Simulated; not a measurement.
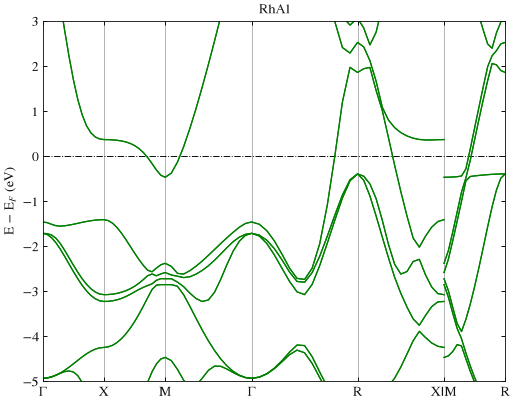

What does this figure show?

Band structure of CsCl-type RhAl, space group Pm-3m (No. 221), 2 atoms in the cell (cubic a = 2.977 Å). PBEsol, built-in PAW, spin-orbit coupling, no magnetisation, 9×9×9 k mesh, 420 eV cutoff, Fermi-Dirac smearing of 0.05 eV. Energies are counted from the Fermi level.

A metal: 4 spinor bands cross the Fermi level along this path (the two partners of a degenerate pair count as two). Bands cross the Fermi level on X–M, M–Γ, Γ–R, R–X and M–R, and not on Γ–X. At R the nearest levels lie 0.40 eV below and 1.85 eV above the Fermi level.

The PAW data sets were made with another functional. The cell comes from a database of computed structures, and whether it is the stable form of this composition wasn't checked.

Run time: the PBEsol band structure with spin-orbit coupling behind this (2 atoms in its input) took 4.5 s of wall time on 2 threads of AMD EPYC 7R43 (Zen 3), with a peak memory of 0.43 GiB. The host was shared, and the program was a development build.
